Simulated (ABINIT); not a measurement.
# Single-point calculation of Bi2Te3

- system: Bi2Te3 (R-3m, 5 atoms in the cell)
- method: Kohn-Sham DFT of a periodic cell, LDA, JTH PAW LDA v2.0 sp, no spin polarisation (ABINIT 10.8.3)

The structure derives from an entry of the Crystallography Open Database.

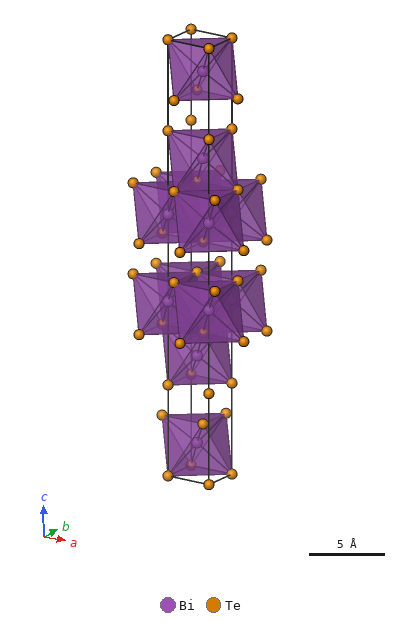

**Figure 1.** The structure (polyhedral view of the cell 3 times as large as that of the calculation, set on its symmetry axes, seen slightly off an axis; polyhedra are completed across the faces of the cell).

Input:
```
# Pseudopotentials
pp_dirpath "./"
pseudos "Bi.LDA_PW-JTH_sp.xml, Te.LDA_PW-JTH.xml"

# Structure
acell 19.3707394084 19.3707394084 19.3707394107
rprim
     0.2124674033     0.1226681122     0.9694380521
    -0.2124674033     0.1226681122     0.9694380521
     0.0000000000    -0.2453362253     0.9694380519
ntypat 2
znucl 83 52
natom 5
typat 1 1 2 2 2
xred
     0.5998893400     0.5998893400     0.5998893400
     0.4001106600     0.4001106600     0.4001106600
     0.7913485600     0.7913485600     0.7913485600
     0.2086514400     0.2086514400     0.2086514400
     0.0000000000     0.0000000000     0.0000000000
chkprim 0
chksymtnons 0
tolsym 1.0e-6

# Plane-wave basis
ecut 10.0
pawecutdg 20.0

# k points
kptopt 1
ngkpt 5 5 5
nshiftk 1
shiftk 0.0 0.0 0.0

# Exchange and correlation
ixc 7

# Bands and occupations
nband 18
occopt 3
tsmear 0.05 eV

# SCF cycle
nstep 100
tolvrs 1.0e-9

# Output
iomode 3
prtwf 0
prteig 0
prtebands 0
enunit 2
prtden 1
prtvha 1
prtvclmb 1
prtpot 1
```

Hardware: 1 thread of Arm Neoverse V1, 24 GiB of memory available, shared host.

Run as:
```bash
abinit run.abi > log 2>&1
```

Output:
```
.Version 10.8.3 of ABINIT
 Symmetries : space group R-3 m (#166); Bravais hR (rhombohedral)
================================================================================
 Values of the parameters that define the memory need of the present run
     intxc =       0    ionmov =       0      iscf =      17    lmnmax =       8
     lnmax =       4     mgfft =      60  mpssoang =       2    mqgrid =    3001
     natom =       5  nloc_mem =       2    nspden =       1   nspinor =       1
    nsppol =       1      nsym =      12    n1xccc =       1    ntypat =       2
    occopt =       3   xclevel =       1
       mpw =        1679          nfft =      216000          nkpt =          19
 PAW method is used; the additional fine FFT grid is defined by:
   mgfftf=        80    nfftf =    512000
================================================================================
================================================================================

--------------------------------------------------------------------------------
------------- Echo of variables that govern the present computation ------------
--------------------------------------------------------------------------------
 -outvars: echo values of preprocessed input variables --------
            acell      1.9370739408E+01  1.9370739408E+01  1.9370739411E+01 Bohr
              amu      2.08980370E+02  1.27600000E+02
          chkprim           0
      chksymtnons           0
             ecut      1.00000000E+01 Hartree
           enunit           2
              ixc           7
         kptrlatt        5    0    0      0    5    0      0    0    5
          kptrlen      4.11565070E+01
            natom           5
            nband          18
            ngfft          60      60      60
          ngfftdg          80      80      80
             nkpt          19
            nstep         100
             nsym          12
           ntypat           2
           occopt           3
        pawecutdg      2.00000000E+01 Hartree
        prtebands           0
           prteig           0
           prtpot           1
         prtvclmb           1
           prtvha           1
            prtwf           0
            rprim      2.1246740330E-01  1.2266811220E-01  9.6943805210E-01
                      -2.1246740330E-01  1.2266811220E-01  9.6943805210E-01
                       0.0000000000E+00 -2.4533622530E-01  9.6943805190E-01
          spgroup         166
           tolsym      1.00000000E-06
           tolvrs      1.00000000E-09
           tsmear      1.83746611E-03 Hartree
            typat      1  1  2  2  2
           useylm           1
           xangst     -2.2404675100E-17 -5.7134055048E-09  1.7883799539E+01
                       2.5801941786E-17 -3.8106936290E-09  1.1928031321E+01
                      -2.9981343361E-16 -7.5368824302E-09  2.3591549422E+01
                      -4.1307280746E-18 -1.9872170817E-09  6.2202814380E+00
                       0.0000000000E+00  0.0000000000E+00  0.0000000000E+00
            xcart     -4.2338699878E-17 -1.0796771650E-08  3.3795483219E+01
                       4.8758603492E-17 -7.2011673085E-09  2.2540712419E+01
                      -5.6656527839E-16 -1.4242643636E-08  4.4581567294E+01
                      -7.8059447616E-18 -3.7552960370E-09  1.1754628344E+01
                       0.0000000000E+00  0.0000000000E+00  0.0000000000E+00
             xred      5.9988934000E-01  5.9988934000E-01  5.9988934000E-01
                       4.0011066000E-01  4.0011066000E-01  4.0011066000E-01
                       7.9134856000E-01  7.9134856000E-01  7.9134856000E-01
                       2.0865144000E-01  2.0865144000E-01  2.0865144000E-01
                       0.0000000000E+00  0.0000000000E+00  0.0000000000E+00
            znucl       83.00000   52.00000

================================================================================

 chkinp: Checking input parameters for consistency.

================================================================================
== DATASET  1 ==================================================================

--- !DatasetInfo
iteration_state: {dtset: 1, }
dimensions: {natom: 5, nkpt: 19, mband: 18, nsppol: 1, nspinor: 1, nspden: 1, mpw: 1679, }
cutoff_energies: {ecut:  10.0, pawecutdg:  20.0, }
electrons: {nelect:   2.80000000E+01, charge:   0.00000000E+00, occopt:   3.00000000E+00, tsmear:   1.83746611E-03, }
meta: {optdriver: 0, ionmov: 0, optcell: 0, iscf: 17, paral_kgb: 0, }
...

 Exchange-correlation functional for the present dataset will be:
  LDA: Perdew-Wang 92 LSD fit to Ceperley-Alder data - ixc=7
  J.P.Perdew and Y.Wang, PRB 45, 13244 (1992)

 Real(R)+Recip(G) space primitive vectors, cartesian coordinates (Bohr,Bohr^-1):
 R(1)=  4.1156507  2.3761720 18.7787319  G(1)=  0.1214875  0.0701408  0.0177506
 R(2)= -4.1156507  2.3761720 18.7787319  G(2)= -0.1214875  0.0701408  0.0177506
 R(3)=  0.0000000 -4.7523441 18.7787319  G(3)=  0.0000000 -0.1402816  0.0177506
 Unit cell volume ucvol=  1.1018790E+03 bohr^3
 Angles (23,13,12)=  2.45339754E+01  2.45339754E+01  2.45339754E+01 degrees

 Coarse grid specifications (used for wave-functions):

 getcut: wavevector=  0.0000  0.0000  0.0000  ngfft=  60  60  60
         ecut(hartree)=     10.000   => boxcut(ratio)=   2.17671

 Fine grid specifications (used for densities):

 getcut: wavevector=  0.0000  0.0000  0.0000  ngfft=  80  80  80
         ecut(hartree)=     20.000   => boxcut(ratio)=   2.05222

--- Pseudopotential description ------------------------------------------------
- pspini: atom type   1  psp file is ./Bi.LDA_PW-JTH_sp.xml
 Pseudopotential format is: paw10
 basis_size (lnmax)=  4 (lmn_size=  8), orbitals=   0   0   1   1
 Spheres core radius: rc_sph= 2.90574018
 Shapefunction is SIN type: shapef(r)=[sin(pi*r/rshp)/(pi*r/rshp)]**2
 Radius for shape functions =  2.20555141
 Compensation charge density is not taken into account in XC energy/potential

- pspini: atom type   2  psp file is ./Te.LDA_PW-JTH.xml
 Pseudopotential format is: paw10
 basis_size (lnmax)=  4 (lmn_size=  8), orbitals=   0   0   1   1
 Spheres core radius: rc_sph= 2.31107438
 Shapefunction is SIN type: shapef(r)=[sin(pi*r/rshp)/(pi*r/rshp)]**2
 Radius for shape functions =  2.10488624
 Compensation charge density is not taken into account in XC energy/potential

   1.51803284E+04                                ecore*ucvol(ha*bohr**3)
--------------------------------------------------------------------------------

================================================================================

--- !BeginCycle
iteration_state: {dtset: 1, }
solver: {iscf: 17, nstep: 100, nline: 4, wfoptalg: 10, }
tolerances: {tolvrs: 1.00E-09, }
...

     iter   Etot(hartree)      deltaE(h)  residm     nres2
 ETOT  1  -36.785045947752    -3.679E+01 5.421E-02 3.702E+00
 ETOT  2  -36.894716088252    -1.097E-01 4.643E-03 3.060E-01
 ETOT  3  -36.893979034599     7.371E-04 1.103E-03 4.397E-02
 ETOT  4  -36.893944581462     3.445E-05 1.238E-03 1.600E-03
 ETOT  5  -36.893942668872     1.913E-06 4.226E-04 3.250E-04
 ETOT  6  -36.893942453344     2.155E-07 3.611E-04 3.120E-05
 ETOT  7  -36.893942442694     1.065E-08 8.249E-05 3.090E-06
 ETOT  8  -36.893942440650     2.044E-09 8.680E-05 3.585E-07
 ETOT  9  -36.893942439695     9.544E-10 4.968E-05 5.374E-08
 ETOT 10  -36.893942439647     4.836E-11 6.855E-05 5.515E-09
 ETOT 11  -36.893942439629     1.818E-11 3.645E-05 8.990E-10

 At SCF step   11       nres2   =  8.99E-10 < tolvrs=  1.00E-09 =>converged.

 Cartesian components of stress tensor (hartree/bohr^3)
  sigma(1 1)=  8.69111052E-07  sigma(3 2)=  1.11021352E-12
  sigma(2 2)=  8.69106886E-07  sigma(3 1)=  0.00000000E+00
  sigma(3 3)=  8.59827050E-07  sigma(2 1)=  0.00000000E+00

--- !ResultsGS
iteration_state: {dtset: 1, }
comment   : Summary of ground state results
lattice_vectors:
- [  4.1156507,   2.3761720,  18.7787319, ]
- [ -4.1156507,   2.3761720,  18.7787319, ]
- [  0.0000000,  -4.7523441,  18.7787319, ]
lattice_lengths: [  19.37074,   19.37074,   19.37074, ]
lattice_angles: [ 24.534,  24.534,  24.534, ] # degrees, (23, 13, 12)
lattice_volume:   1.1018790E+03
convergence: {deltae:  1.818E-11, res2:  8.990E-10, residm:  3.645E-05, diffor: null, }
etotal    :  -3.68939424E+01
entropy   :   0.00000000E+00
fermie    :  -2.65276119E-01
cartesian_stress_tensor: # hartree/bohr^3
- [  8.69111052E-07,   0.00000000E+00,   0.00000000E+00, ]
- [  0.00000000E+00,   8.69106886E-07,   1.11021352E-12, ]
- [  0.00000000E+00,   1.11021352E-12,   8.59827050E-07, ]
pressure_GPa:  -2.5479E-02
xred      :
- [  5.9989E-01,   5.9989E-01,   5.9989E-01, Bi]
- [  4.0011E-01,   4.0011E-01,   4.0011E-01, Bi]
- [  7.9135E-01,   7.9135E-01,   7.9135E-01, Te]
- [  2.0865E-01,   2.0865E-01,   2.0865E-01, Te]
- [  0.0000E+00,   0.0000E+00,   0.0000E+00, Te]
cartesian_forces: # hartree/bohr
- [  3.10473183E-22,   4.78454347E-16,  -2.07406506E-06, ]
- [ -3.10473183E-22,  -4.78454347E-16,   2.07406506E-06, ]
- [  1.85509093E-21,   1.55153356E-15,  -6.72579699E-06, ]
- [ -1.85509093E-21,  -1.55153356E-15,   6.72579699E-06, ]
- [ -0.00000000E+00,  -0.00000000E+00,  -0.00000000E+00, ]
force_length_stats: {min:   0.00000000E+00, max:   6.72579699E-06, mean:   3.51994482E-06, }
...

 Integrated electronic density in atomic spheres:
 ------------------------------------------------
 Atom  Sphere_radius  Integrated_density
    1        2.90574          3.44656942
    2        2.90574          3.44656942
    3        2.31107          3.11016591
    4        2.31107          3.11016591
    5        2.31107          3.14898218

================================================================================

 ----iterations are completed or convergence reached----

 Mean square residual over all n,k,spin=   34.051E-08; max=  36.451E-06
 reduced coordinates (array xred) for    5 atoms
       0.599889340000      0.599889340000      0.599889340000
       0.400110660000      0.400110660000      0.400110660000
       0.791348560000      0.791348560000      0.791348560000
       0.208651440000      0.208651440000      0.208651440000
       0.000000000000      0.000000000000      0.000000000000
 rms dE/dt=  8.3592E-05; max dE/dt=  1.2630E-04; dE/dt below (all hartree)
    1       0.000038948312      0.000038948312      0.000038948312
    2      -0.000038948312     -0.000038948312     -0.000038948312
    3       0.000126301938      0.000126301938      0.000126301938
    4      -0.000126301938     -0.000126301938     -0.000126301938
    5       0.000000000000      0.000000000000      0.000000000000

 cartesian coordinates (angstrom) at end:
    1     -0.00000000000000    -0.00000000571341    17.88379953896137
    2      0.00000000000000    -0.00000000381069    11.92803132131258
    3     -0.00000000000000    -0.00000000753688    23.59154942224135
    4     -0.00000000000000    -0.00000000198722     6.22028143803260
    5      0.00000000000000     0.00000000000000     0.00000000000000

 cartesian forces (hartree/bohr) at end:
    1      0.00000000000000     0.00000000000000    -0.00000207406506
    2     -0.00000000000000    -0.00000000000000     0.00000207406506
    3      0.00000000000000     0.00000000000000    -0.00000672579699
    4     -0.00000000000000    -0.00000000000000     0.00000672579699
    5     -0.00000000000000    -0.00000000000000    -0.00000000000000
 frms,max,avg= 2.5700348E-06 6.7257970E-06   0.000E+00  0.000E+00  0.000E+00 h/b

 cartesian forces (eV/Angstrom) at end:
    1      0.00000000000000     0.00000000000002    -0.00010665271351
    2     -0.00000000000000    -0.00000000000002     0.00010665271351
    3      0.00000000000000     0.00000000000008    -0.00034585438706
    4     -0.00000000000000    -0.00000000000008     0.00034585438706
    5     -0.00000000000000    -0.00000000000000    -0.00000000000000
 frms,max,avg= 1.3215650E-04 3.4585439E-04   0.000E+00  0.000E+00  0.000E+00 e/A
 length scales= 19.370739408400 19.370739408400 19.370739410700 bohr
              = 10.250553846312 10.250553846312 10.250553847529 angstroms
 Fermi (or HOMO) energy (hartree) =  -0.26528   Average Vxc (hartree)=  -0.35366
 Eigenvalues (hartree) for nkpt=  19  k points:
 kpt#   1, nband= 18, wtk=  0.00800, kpt=  0.0000  0.0000  0.0000 (reduced coord)
  -0.77096   -0.74137   -0.69796   -0.60021   -0.58463   -0.35739   -0.34638   -0.33548
  -0.33548   -0.33509   -0.33509   -0.30414   -0.30414   -0.26880   -0.26182   -0.25052
  -0.25052   -0.19153
      occupation numbers for kpt#   1
   2.00000    2.00000    2.00000    2.00000    2.00000    2.00000    2.00000    2.00000
   2.00000    2.00000    2.00000    2.00000    2.00000    1.74427    0.26422    0.00065
   0.00065    0.00000
 prteigrs : prtvol=0 or 1, do not print more k-points.

 Fermi (or HOMO) energy (eV) =  -7.21853   Average Vxc (eV)=  -9.62353
 Eigenvalues (   eV  ) for nkpt=  19  k points:
 kpt#   1, nband= 18, wtk=  0.00800, kpt=  0.0000  0.0000  0.0000 (reduced coord)
 -20.97877  -20.17362  -18.99234  -16.33250  -15.90866   -9.72514   -9.42535   -9.12881
  -9.12881   -9.11817   -9.11817   -8.27617   -8.27617   -7.31453   -7.12441   -6.81688
  -6.81688   -5.21184
 prteigrs : prtvol=0 or 1, do not print more k-points.

--- !EnergyTerms
iteration_state     : {dtset: 1, }
comment             : Components of total free energy in Hartree
kinetic             :  1.11878845399937E+01
hartree             :  1.96961228974771E+00
xc                  : -2.07985266065589E+01
Ewald energy        : -3.69174060650386E+01
psp_core            :  1.37767654477119E+01
local_psp           : -1.20234441777945E+00
PAW spherical_terms : -4.90988772515787E+00
internal            : -3.68939025370814E+01
'-kT*entropy'       : -2.46575573552752E-05
total_energy        : -3.68939271946388E+01
total_energy_eV     : -1.00393490302442E+03
...

--- !EnergyTermsDC
iteration_state     : {dtset: 1, }
comment             : '"Double-counting" decomposition of free energy'
band_energy         : -1.33664369468746E+01
Ewald energy        : -3.69174060650386E+01
psp_core            :  1.37767654477119E+01
xc_dc               : -7.89038884287056E+00
PAW spherical_terms :  7.50354862500039E+00
internal            : -3.68939177820714E+01
'-kT*entropy'       : -2.46575573552752E-05
total_energy_dc     : -3.68939424396288E+01
total_energy_dc_eV  : -1.00393531786173E+03
...

--- !EnergyTermsWithPAWCore
iteration_state     : {dtset: 1, }
comment             : 'Components of total free energy, including PAW core contributions'
Total energy        : -6.34059627384658E+04
Total energy DC     : -6.34059627537108E+04
Total energy (eV)   : -1.72536414237467E+06
Total energy DC (eV): -1.72536414278951E+06
...

 Cartesian components of stress tensor (hartree/bohr^3)
  sigma(1 1)=  8.69111052E-07  sigma(3 2)=  1.11021352E-12
  sigma(2 2)=  8.69106886E-07  sigma(3 1)=  0.00000000E+00
  sigma(3 3)=  8.59827050E-07  sigma(2 1)=  0.00000000E+00

-Cartesian components of stress tensor (GPa)         [Pressure= -2.5479E-02 GPa]
- sigma(1 1)=  2.55701300E-02  sigma(3 2)=  3.26636096E-08
- sigma(2 2)=  2.55700074E-02  sigma(3 1)=  0.00000000E+00
- sigma(3 3)=  2.52969852E-02  sigma(2 1)=  0.00000000E+00

== END DATASET(S) ==============================================================
================================================================================

 -outvars: echo values of variables after computation  --------
            acell      1.9370739408E+01  1.9370739408E+01  1.9370739411E+01 Bohr
           etotal     -3.6893942440E+01
            fcart      3.1047318296E-22  4.7845434666E-16 -2.0740650594E-06
                      -3.1047318296E-22 -4.7845434666E-16  2.0740650594E-06
                       1.8550909270E-21  1.5515335625E-15 -6.7257969934E-06
                      -1.8550909270E-21 -1.5515335625E-15  6.7257969934E-06
                      -0.0000000000E+00 -0.0000000000E+00 -0.0000000000E+00
            rprim      2.1246740330E-01  1.2266811220E-01  9.6943805210E-01
                      -2.1246740330E-01  1.2266811220E-01  9.6943805210E-01
                       0.0000000000E+00 -2.4533622530E-01  9.6943805190E-01
           strten      8.6911105202E-07  8.6910688618E-07  8.5982705034E-07
                       1.1102135240E-12  0.0000000000E+00  0.0000000000E+00
           xangst     -2.2404675100E-17 -5.7134055048E-09  1.7883799539E+01
                       2.5801941786E-17 -3.8106936290E-09  1.1928031321E+01
                      -2.9981343361E-16 -7.5368824302E-09  2.3591549422E+01
                      -4.1307280746E-18 -1.9872170817E-09  6.2202814380E+00
                       0.0000000000E+00  0.0000000000E+00  0.0000000000E+00
             xred      5.9988934000E-01  5.9988934000E-01  5.9988934000E-01
                       4.0011066000E-01  4.0011066000E-01  4.0011066000E-01
                       7.9134856000E-01  7.9134856000E-01  7.9134856000E-01
                       2.0865144000E-01  2.0865144000E-01  2.0865144000E-01
                       0.0000000000E+00  0.0000000000E+00  0.0000000000E+00
 Calculation completed.
```

Summary:

- outcome: converged
- space group (tolerance 0.01 Å): R-3m (166)
- electrons treated: 28
- free energy: −1003.9353 eV
- Fermi energy: −7.219 eV
- gap on the k-point mesh: 0.19 eV
- pressure: −0.03 GPa
- largest force (length of the vector): under 0.001 eV/Å
- wall time: 75 s
- peak memory: 0.22 GiB

Spin–orbit coupling is left out, which matters for Bi.
